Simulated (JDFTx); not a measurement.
## Band-structure run, with input and output: LiBr

The run: band-structure run of LiBr (2 atoms in the cell). Method and program: Kohn-Sham DFT of a periodic cell, PBEsol, PseudoDojo-SR-PBEsol-0.4.1-standard, no spin polarisation (JDFTx 1.7.0 (patched build)).

The structure derives from an entry of the Crystallography Open Database.

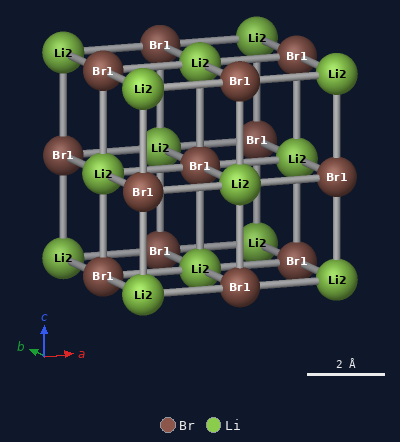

**Figure 1.** The input geometry (ball-and-stick view of the cell 4 times as large as that of the calculation, set on its symmetry axes, seen slightly off an axis; atoms are numbered from 1 in the order of the input). An atom can appear more than once, as a periodic image. Near neighbours in the periodic cell (some may lie outside the picture): Br has 6 Li at 2.75 Å; Li has 6 Br at 2.75 Å.

### Results in brief

```json
{"quantity": "outcome", "value": "converged"}
{"quantity": "space group (tolerance 0.01 Å)", "value": "Fm-3m (225)"}
{"quantity": "electrons treated", "value": "10"}
{"quantity": "gap on the band path", "value": "4.76 eV"}
{"quantity": "hardware", "value": "2 threads of Arm Neoverse V2, 24 GiB of memory available, shared host"}
{"quantity": "wall time", "value": "14 s (CPU time 25 s)"}
{"quantity": "peak memory", "value": "0.09 GiB"}
```

### Input file
```
lattice Face-Centered Cubic 10.3959503294
coords-type Lattice
ion Br     0.5000000000     0.5000000000     0.5000000000 1
ion Li     0.0000000000     0.0000000000     0.0000000000 1

ion-species pseudo/Br.upf
ion-species pseudo/Li.upf
elec-cutoff 37 296
elec-ex-corr gga-PBEsol
elec-smearing Fermi 0.0018374661
elec-n-bands 10
electronic-minimize nIterations 30 energyDiffThreshold 1e-06
davidson-band-ratio 1.3
forces-output-coords Cartesian
include path.kpoints
symmetries none
fix-electron-density run.$VAR

dump-name bands.$VAR
dump End Ecomponents EigStats BandEigs Kpoints Forces
```

### File path.kpoints
```
kpoint +0.0000000000 +0.0000000000 +0.0000000000 0.020000000000
kpoint +0.0714285714 +0.0000000000 +0.0714285714 0.020000000000
kpoint +0.1428571429 +0.0000000000 +0.1428571429 0.020000000000
kpoint +0.2142857143 +0.0000000000 +0.2142857143 0.020000000000
kpoint +0.2857142857 +0.0000000000 +0.2857142857 0.020000000000
kpoint +0.3571428571 +0.0000000000 +0.3571428571 0.020000000000
kpoint +0.4285714286 +0.0000000000 +0.4285714286 0.020000000000
kpoint +0.5000000000 +0.0000000000 +0.5000000000 0.020000000000
kpoint +0.5000000000 +0.0833333333 +0.5833333333 0.020000000000
kpoint +0.5000000000 +0.1666666667 +0.6666666667 0.020000000000
kpoint +0.5000000000 +0.2500000000 +0.7500000000 0.020000000000
kpoint +0.4375000000 +0.3125000000 +0.7500000000 0.020000000000
kpoint +0.3750000000 +0.3750000000 +0.7500000000 0.020000000000
kpoint +0.3281250000 +0.3281250000 +0.6562500000 0.020000000000
kpoint +0.2812500000 +0.2812500000 +0.5625000000 0.020000000000
kpoint +0.2343750000 +0.2343750000 +0.4687500000 0.020000000000
kpoint +0.1875000000 +0.1875000000 +0.3750000000 0.020000000000
kpoint +0.1406250000 +0.1406250000 +0.2812500000 0.020000000000
kpoint +0.0937500000 +0.0937500000 +0.1875000000 0.020000000000
kpoint +0.0468750000 +0.0468750000 +0.0937500000 0.020000000000
kpoint +0.0000000000 +0.0000000000 +0.0000000000 0.020000000000
kpoint +0.0833333333 +0.0833333333 +0.0833333333 0.020000000000
kpoint +0.1666666667 +0.1666666667 +0.1666666667 0.020000000000
kpoint +0.2500000000 +0.2500000000 +0.2500000000 0.020000000000
kpoint +0.3333333333 +0.3333333333 +0.3333333333 0.020000000000
kpoint +0.4166666667 +0.4166666667 +0.4166666667 0.020000000000
kpoint +0.5000000000 +0.5000000000 +0.5000000000 0.020000000000
kpoint +0.5250000000 +0.4500000000 +0.5250000000 0.020000000000
kpoint +0.5500000000 +0.4000000000 +0.5500000000 0.020000000000
kpoint +0.5750000000 +0.3500000000 +0.5750000000 0.020000000000
kpoint +0.6000000000 +0.3000000000 +0.6000000000 0.020000000000
kpoint +0.6250000000 +0.2500000000 +0.6250000000 0.020000000000
kpoint +0.5625000000 +0.2500000000 +0.6875000000 0.020000000000
kpoint +0.5000000000 +0.2500000000 +0.7500000000 0.020000000000
kpoint +0.5000000000 +0.2916666667 +0.7083333333 0.020000000000
kpoint +0.5000000000 +0.3333333333 +0.6666666667 0.020000000000
kpoint +0.5000000000 +0.3750000000 +0.6250000000 0.020000000000
kpoint +0.5000000000 +0.4166666667 +0.5833333333 0.020000000000
kpoint +0.5000000000 +0.4583333333 +0.5416666667 0.020000000000
kpoint +0.5000000000 +0.5000000000 +0.5000000000 0.020000000000
kpoint +0.4791666667 +0.4791666667 +0.5416666667 0.020000000000
kpoint +0.4583333333 +0.4583333333 +0.5833333333 0.020000000000
kpoint +0.4375000000 +0.4375000000 +0.6250000000 0.020000000000
kpoint +0.4166666667 +0.4166666667 +0.6666666667 0.020000000000
kpoint +0.3958333333 +0.3958333333 +0.7083333333 0.020000000000
kpoint +0.3750000000 +0.3750000000 +0.7500000000 0.020000000000
kpoint +0.6250000000 +0.2500000000 +0.6250000000 0.020000000000
kpoint +0.5833333333 +0.1666666667 +0.5833333333 0.020000000000
kpoint +0.5416666667 +0.0833333333 +0.5416666667 0.020000000000
kpoint +0.5000000000 +0.0000000000 +0.5000000000 0.020000000000
```

Launched with:
```bash
jdftx -c 2 -i bands.in -o bands.out
```

### The program's output
```
*************** JDFTx 1.7.0 (patched build) ***************

Input parsed successfully to the following command list (including defaults):
[... the input with its defaults ...]

---------- Initializing the Grid ----------
R =
[            0      5.19798      5.19798  ]
[      5.19798            0      5.19798  ]
[      5.19798      5.19798            0  ]
unit cell volume = 280.888
G =
[  -0.604388   0.604388   0.604388  ]
[   0.604388  -0.604388   0.604388  ]
[   0.604388   0.604388  -0.604388  ]
Minimum fftbox size, Smin = [  60  60  60  ]
Chosen fftbox size, S = [  60  60  60  ]

---------- Initializing tighter grid for wavefunction operations ----------
R =
[            0      5.19798      5.19798  ]
[      5.19798            0      5.19798  ]
[      5.19798      5.19798            0  ]
unit cell volume = 280.888
G =
[  -0.604388   0.604388   0.604388  ]
[   0.604388  -0.604388   0.604388  ]
[   0.604388   0.604388  -0.604388  ]
Minimum fftbox size, Smin = [  44  44  44  ]
Chosen fftbox size, S = [  48  48  48  ]

---------- Exchange Correlation functional ----------
Initalized PBEsol GGA exchange.
Initalized PBEsol GGA correlation.

---------- Setting up pseudopotentials ----------
Width of ionic core gaussian charges (only for fluid interactions / plotting) set to 0

Reading pseudopotential file 'pseudo/Br.upf':
  'Br' pseudopotential, 'PBESOL' functional
  Generated using ONCVPSP code by D. R. Hamann
  7 valence electrons, 2 orbitals, 6 projectors, 1001 radial grid points, with lMax = 2
    4S    l: 0   occupation:  2.0   eigenvalue: -0.739906
    4P    l: 1   occupation:  5.0   eigenvalue: -0.288675
  Core radius for overlap checks: 1.88 bohrs.

Reading pseudopotential file 'pseudo/Li.upf':
  'Li' pseudopotential, 'PBESOL' functional
  Generated using ONCVPSP code by D. R. Hamann
  3 valence electrons, 2 orbitals, 4 projectors, 1001 radial grid points, with lMax = 1
    1S    l: 0   occupation:  2.0   eigenvalue: -1.887917
    2S    l: 0   occupation:  1.0   eigenvalue: -0.103704
  Core radius for overlap checks: 1.34 bohrs.

Initialized 2 species with 2 total atoms.

Folded 50 k-points by 1x1x1 to 50 k-points.

---------- Setting up k-points, bands, fillings ----------
No reducable k-points.
Computing the number of bands and number of electrons
Calculating initial fillings.
nElectrons:  10.000000   nBands: 10   nStates: 50

----- Setting up reduced wavefunction bases (one per k-point) -----
average nbasis = 3017.740 , ideal nbasis = 3019.459

---------- Setting up ewald sum ----------
Optimum gaussian width for ewald sums = 2.360830 bohr.
Real space sum over 1331 unit cells with max indices [  5  5  5  ]
Reciprocal space sum over 2197 terms with max indices [  6  6  6  ]

---------- Allocating electronic variables ----------
Reading n from file 'run.n' ... done
Initializing wave functions:  linear combination of atomic orbitals
Note: number of bands (10) exceeds available atomic orbitals (6)

----------- Band structure minimization -------------
Minimization will be done independently for each quantum number.

---- Minimization of quantum number:     0  [ +0.0000000 +0.0000000 +0.0000000 ]  0.040000000 ----
BandDavidson: Iter:   0  Eband: +0.047384689868426
BandDavidson: Iter:   1  Eband: +0.019800797609424  dEband: -2.758389e-02
BandDavidson: Iter:   2  Eband: +0.016276739257876  dEband: -3.524058e-03
BandDavidson: Iter:   3  Eband: +0.015648913421037  dEband: -6.278258e-04
[... 638 lines of inner loops ...]
BandDavidson: Iter:   6  Eband: +0.010189216601470  dEband: -1.636519e-06
BandDavidson: Iter:   7  Eband: +0.010188702213133  dEband: -5.143883e-07
BandDavidson: Converged (dEband<1.000000e-06)
	FillingsUpdate:  mu: +0.194022106  nElectrons: 10.000000

Dumping 'bands.eigStats' ...
	eMin: -1.534546 at state 20 ( [ +0.000000 +0.000000 +0.000000 ] spin 0 )
	HOMO: +0.071204 at state 18 ( [ +0.093750 +0.093750 +0.187500 ] spin 0 )
	mu  : +0.194022
	LUMO: +0.246153 at state 20 ( [ +0.000000 +0.000000 +0.000000 ] spin 0 )
	eMax: +0.582399 at state 33 ( [ +0.500000 +0.250000 -0.250000 ] spin 0 )
	HOMO-LUMO gap: +0.174950
	Optical gap  : +0.175111 at state 20 ( [ +0.000000 +0.000000 +0.000000 ] spin 0 )
Done!
```
